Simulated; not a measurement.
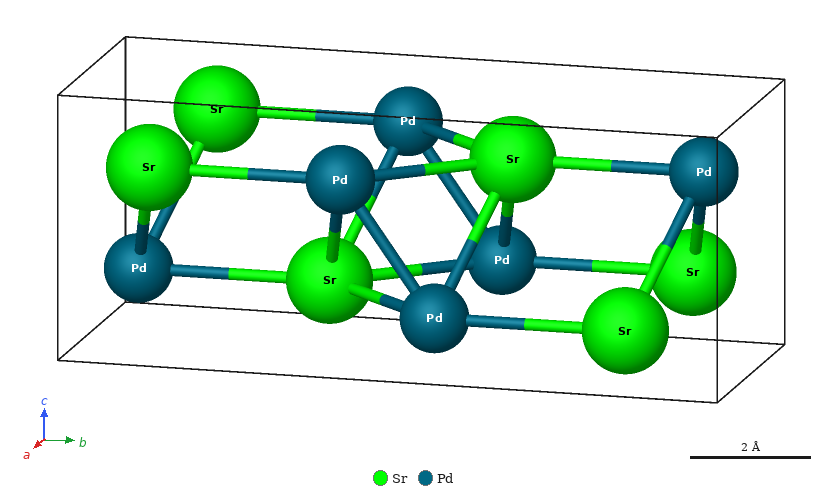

The figure gives a ball-and-stick picture of the atoms, viewed slightly off an axis. The conventional unit cell is outlined; an atom on or near a face, edge or corner is repeated at each equivalent position. Cell: a = 4.279 Å, b = 11.399 Å, c = 4.551 Å, α = 90.00°, β = 90.00°, γ = 90.00°.

Summary of the structure:

The compound is SrPd. Space group Cmcm (No. 63), lattice base-centred orthorhombic. With Z = 4, the cell contains 4 Sr, 4 Pd. The neighbours of Sr are seven Pd at about 3.2 to 3.3 Å. About every Pd there are seven Sr and two Pd (about 3.2 to 3.3 Å to Sr, 2.8 Å to Pd). The bonds build a three-dimensional framework.

Provenance: a structure listed in the Materials Project. Earlier steps of the study may have refined or changed the cell and positions. It went into a calculation with the program.

Time and hardware: the PBE single point behind this (4 atoms in its input) needed 2.5 min of wall time on one thread of AMD EPYC 7R13 (Zen 3), with a peak memory of 1.4 GiB. The host was shared, so the time is rough. The program was a development build.
